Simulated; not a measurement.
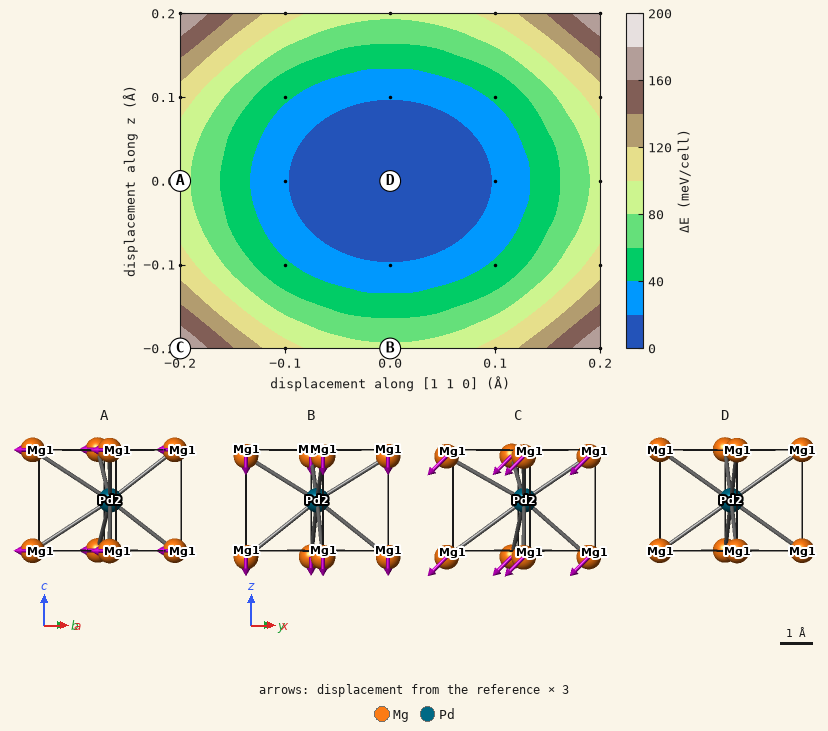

A scan of a crystal of MgPd (Pm-3m): Mg1 (one in each cell of 2 atoms) is moved over the plane of the Cartesian directions [1 1 0] and z, all else fixed. The map is interpolated between the computed points (dots). The lettered frames are marked on it. Style: ball-and-stick. Shown: the cell of the calculation, nearly along the normal of the scanned plane. Purple arrows: displacements from the reference.

The calculation used DFT PBEsol, scalar-relativistic, plane waves, PAW. Settings: plane-wave cutoff 420 eV; k-point mesh 16 × 16 × 16; occupations gaussian; smearing width 0.15 eV; no spin polarisation. Energies (free energies at the smearing named) are counted from the cell as listed in its source, which wasn't relaxed.

Q: What does the map show?

A: In pairs of (displacement along [1 1 0] (Å); displacement along z (Å)): the lowest computed point lies at (0.00, 0.00) (0.0 meV/cell), the highest at (−0.20, −0.20), (0.20, 0.20), (0.20, −0.20), (−0.20, 0.20) (180.1 meV/cell).  Over the ranges scanned the energy rises by about as much along both axes. The frames lie at A (−0.20, 0.00): 86.4 meV/cell, B (0.00, −0.20): 84.0 meV/cell, C (−0.20, −0.20): 180.1 meV/cell, D (0.00, 0.00): 0.0 meV/cell.

The computed points:

Rows: displacement along [1 1 0] (Å); columns: displacement along z (Å); values in meV/cell.

```tsv
	−0.20	−0.10	0.00	0.10	0.20
−0.20	180.1	109.8	86.4	109.8	180.1
−0.10	107.5	42.8	21.2	42.8	107.5
0.00	84.0	21.0	0.0	21.0	84.0
0.10	107.5	42.8	21.2	42.8	107.5
0.20	180.1	109.8	86.4	109.8	180.1
```

Cost: 9 of the runs behind this (PBEsol single point; inputs of 2 atoms) took 6.7 to 55 s of wall time each (median 47 s), on one thread of Arm Neoverse V1. Launch command: `dft run input.yaml --threads 1 --pin off --max-ram 2560MiB --backend cpu --events-out ev --progress --plain --runs-dir out`. The hosts were shared, so the times are rough. The program was a development build.
